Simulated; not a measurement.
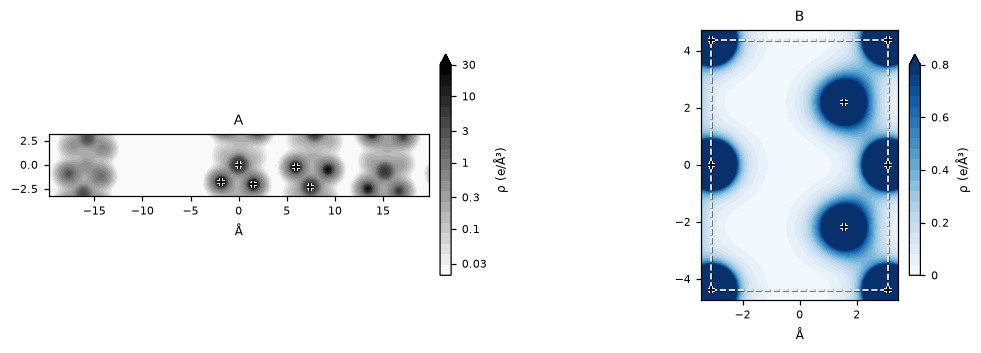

The valence electron density of 2 systems, each on a plane through atoms (crosses mark nuclei in the plane).

Computed with DFT PBE, scalar-relativistic, plane waves, PAW.

System 1: WSe2, the (111) plane of the conventional cell. Space group P1; a cell that goes back to a database of computed crystals (as listed there, or changed since), not necessarily the ambient phase; not relaxed (largest force 1.2 eV/Å); PAW files of the earlier set (soft_1).

System 2: InAs, the (101) plane of the conventional cell. Space group F-43m; PAW files of the earlier set (soft_1).

```
In As
1.0
     6.18680    0.00000    0.00000
     0.00000    0.00000   -6.18680
     0.00000    6.18680    0.00000
In As
4 4
Direct
  0.50000 0.50000 0.00000
  0.00000 0.50000 0.50000
  0.00000 0.00000 0.00000
  0.50000 0.00000 0.50000
  0.75000 0.75000 0.25000
  0.25000 0.75000 0.75000
  0.25000 0.25000 0.25000
  0.75000 0.25000 0.75000
```

Match each panel to its system.

Answer. Panel A is system 1, WSe2: the plane holds W and Se. W–Se (2.55 Å): ρ is about 0.54 e/Å³ halfway. Panel B is system 2, InAs: the plane holds In and As. In–As (2.68 Å): ρ is about 0.38 e/Å³ halfway.

Cost: of two timed runs behind this (PBE single point; inputs of 2 to 12 atoms), the shorter took 7.3 s of wall time and the longer 42 s, on 1 to 4 threads of Intel Xeon Platinum 8259CL (Skylake/Cascade Lake) or Intel Xeon Platinum 8488C (Sapphire Rapids). The hosts were shared, and the program was a development build.
